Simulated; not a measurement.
**W: a failed or faulty run and its cure**

System: W (2 atoms in the cell).
Method of run 1: DFT, PBEsol, plane waves, PAW.

The structure derives from a Materials Project entry. Text and figures count atoms from 1; the logs count them from 0 in places.

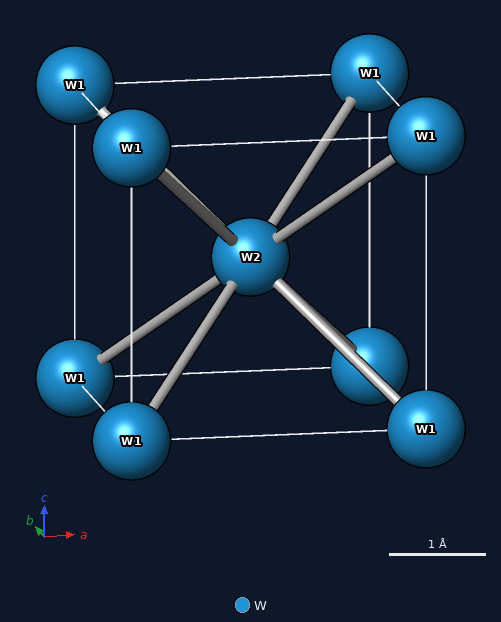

The structure as given in the input (ball-and-stick view of the cell of the calculation, seen slightly off an axis; atoms are numbered from 1 in the order of the input).

**The input, run 1**
```yaml
crystal:
  lattice:
    - [3.1543279752, 0.0, 0.0]
    - [0.0, 3.1543279752, 0.0]
    - [0.0, 0.0, 3.1543279752]
  atoms:
    - { symbol: W, position: [0.0, 0.0, 0.0] }
    - { symbol: W, position: [0.5, 0.5, 0.5] }
basis:
  ecutwfc: 420
kpoints:
  mp_grid: { grid: [16, 16, 16] }
hamiltonian:
  xc: pbesol
scf:
  occupations: { method: gaussian, width: 0.1 }
  max_iter: 80
output:
  forces: true
  eigenvalues: true
  stress: true
magnetization:
  spin_polarized: [1, 2]
```

Launched with:
```bash
dft run input.yaml --threads 1 --pin off --max-ram 2560MiB --backend cpu --events-out ev --progress --plain --runs-dir out
```

Hardware: 1 thread of AMD EPYC (Zen 3), 32 GiB of memory available, shared host.

**Output (run 1)**
```
Error: YAML parse error: error: line 23 column 19: expected string scalar
  --> <input>:23:19
   |
21 |   stress: true
22 | magnetization:
23 |   spin_polarized: [1, 2]
   |                   ^ expected string scalar
```

Q: What went wrong, and how is the input to be mended?

A: A setting was made wrong on purpose: a value of the wrong type (`magnetization.spin_polarized`). The program refused the input: “YAML parse error: error: line 23 column 19: expected string scalar --> <input>:23:19 | 21 | stress: true 22 | magnetization: 23 | spin_polarized: [1, 2] | ^ expected string scalar”

A run of the same system that converges differs from this input as follows (lines with − go, lines with + come):
```diff
-  max_iter: 80
-magnetization:
-  spin_polarized: [1, 2]
+  write_density: true
+  write_potential: true
+  elf: true
+  volumetric_format: npy
```

**Output, shortened to warnings, some set-up lines, iterations and results (run 2)**
```
Basis set: ecut = 420 eV, 619 PW (Γ), exchange–correlation on 48×48×48 points (8 copies of the dense FFT grid, shifted against one another)
Symmetry: 96 space group operations
k-points: 165 of 4096
Initial density: superposition of atomic densities (neutral atoms: chi_scale 0, normalization atom), corrected by the library's trained network
[...]
SCF iter   1: F=—  HF=-20513.129834 eV  |F-HF|=—  |Δ(HF+E_count)|=         —  Δρ=1.94e-3  dr2=2.42e-4  ethr=1.77e-3  ⟨swp⟩=5.0  Hψ=12253  notcnv=0
SCF iter   2: F=—  HF=-20513.130695 eV  |F-HF|=—  |Δ(HF+E_count)|=   8.61e-4  Δρ=1.16e-3  dr2=9.22e-5  ethr=8.65e-7  ⟨swp⟩=2.6  Hψ=6728  notcnv=0
SCF iter   3: F=—  HF=-20513.130797 eV  |F-HF|=—  |Δ(HF+E_count)|=   1.02e-4  Δρ=2.68e-4  dr2=1.58e-5  ethr=3.29e-7  ⟨swp⟩=2.0  Hψ=4859  notcnv=0
SCF iter   4: F=—  HF=-20513.130790 eV  |F-HF|=—  |Δ(HF+E_count)|=   6.95e-6  Δρ=1.14e-4  dr2=1.72e-6  ethr=5.64e-8  ⟨swp⟩=3.0  Hψ=5314  notcnv=0
SCF iter   5: F=-20513.130789 eV  HF=-20513.130789 eV  |F-HF|=4.42e-9  |Δ(HF+E_count)|=   5.49e-7  Δρ=1.01e-5  dr2=6.67e-9  ethr=6.14e-9  ⟨swp⟩=2.0  Hψ=4943  notcnv=0
SCF iter   6: F=-20513.130789 eV  HF=-20513.130789 eV  |F-HF|=6.84e-10  |Δ(HF+E_count)|=   4.91e-9  Δρ=2.51e-6  dr2=8.85e-10  ethr=2.38e-11  ⟨swp⟩=5.1  Hψ=16496  notcnv=0
SCF 1 converged in 6 iterations: F = -20513.130789 eV  dr2 = 8.85e-10
SCF converged after 6 iterations
Free energy (F): -20513.130789 eV
Harris-Foulkes:  -20513.130789 eV  (|F-HF|=6.84e-10)
Internal energy: -20513.123671 eV  (E = F + TS)
E sigma→0 (E₀):  -20513.127230 eV
Entropy (-TS):   -0.007118 eV (-3.559 meV/atom)
Fermi energy:    22.742684 eV
--- Per-component energies (eV) ---
  E_band       = -160.116526
  E_kinetic    = 901.462834
  E_local      = -1188.208424  (includes V_loc(G=0)·N_el)
  E_nonlocal   = 6.051941
  E_hartree    = 426.344262
  E_xc         = -530.863521
  E_vxc        = -477.813581  (∫ρ·V_xc dr)
  E_paw        = -16872.155228  (= ΣΔE_a)
  E_vpaw       = -254.296691  (= ΣTr[D̂ρ^β])
  E_aug_tail   = -0.000116  (compensation charges beyond the density's cutoff)
  E_ewald      = -3256.199004
  E_core_change = 0.443584  (= ΣΔE_core)
  E_smearing   = -0.007118  (= −TS)
  E_closure    = 0.000000  (closes the sum)
  Σ components = -20513.130789   (vs F -20513.130789, Δ=0.00e0)
--- Forces (eV/Å), atoms counted from 1 ---
  atom   1  W      0.00000000    -0.00000000     0.00000000
  atom   2  W      0.00000000     0.00000000    -0.00000000
  max |Σ_I F_I| component: 1.18e-29 eV/Å
--- Stress (GPa, compression-positive) ---
       -0.064163       0.000000       0.000000
        0.000000      -0.064163       0.000000
        0.000000       0.000000      -0.064163
  P = ⅓ Tr σ = -0.0642 GPa (-0.642 kbar)
```

**The two runs side by side**

```tsv
quantity	run 1	run 2
outcome	refused	converged
free energy per atom (eV)	–	−10256.5654
gap on the mesh (eV)	–	0.00
pressure (GPa)	–	−0.06
volume per atom (Å³)	–	15.69
largest force (eV/Å)	–	0.000
SCF iterations	–	6
irreducible k-points	–	165
plane waves at Γ	–	619
```

Notes on run 2: Spin–orbit coupling is left out, which matters for W.
